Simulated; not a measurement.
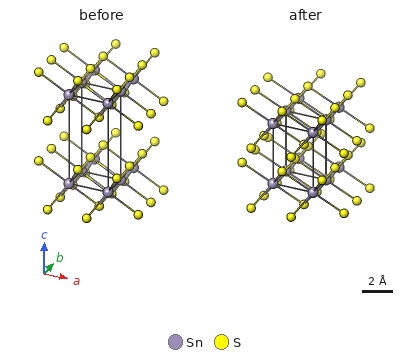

The structure of solid SnS2 (set up in P-3m1) (coarse preliminary run) before (left) and after (right) a relaxation, at one scale.

The picture is a ball-and-stick view of the cell of the calculation, repeated 1 × 2 × 1 with one cell outlined, seen slightly off an axis.

Case: input drawn at random.

Theory: DFT PBE, scalar-relativistic, plane waves, PAW. Settings: plane-wave cutoff 394.6 eV; occupations gaussian; smearing width 0.1 eV; no spin polarisation; cell and atoms relaxed; force threshold 0.06 eV/Å; at most 30 steps.

### What changed between the two?

The run was cut off at its time limit before the relaxation converged, so the last structure is only a point on the way. Over 9 accepted moves (11 points after the start) the energy rises by 0.802 eV per cell of the calculation. With the target pressure of 20 GPa, the enthalpy E + pV changes by −1.847 eV per cell of the calculation. Largest force component: 0.13 eV/Å at the start, 0.0085 eV/Å at the end. The pressure goes from 3.20 to 20.76 GPa. The line search rejected the trial steps at points 7, 10 of the run, counted from 0. The largest moves relative to the cell, 0.36 Å, are those of S atoms. Sn stays in place. The drawn cell changes as follows: a = b 3.674 → 3.764 Å (+2.4 %), c 6.229 → 4.207 Å (−32.5 %); the volume changes by −29.1 %. Some distances before and after: S–S 3.928 → 2.645 Å, S–Sn 2.576 → 2.558 Å. Bond angles that change, for instance: Sn–S–Sn 91.0° → 94.7°, S–Sn–S 89.0° → 85.3°, S–Sn–S 91.0° → 94.7°. The space group stays P-3m1 (No. 164). The run took roughly 28 core-seconds on a shared host.

Limits of the set-up: the cutoff lies below the recommended one.
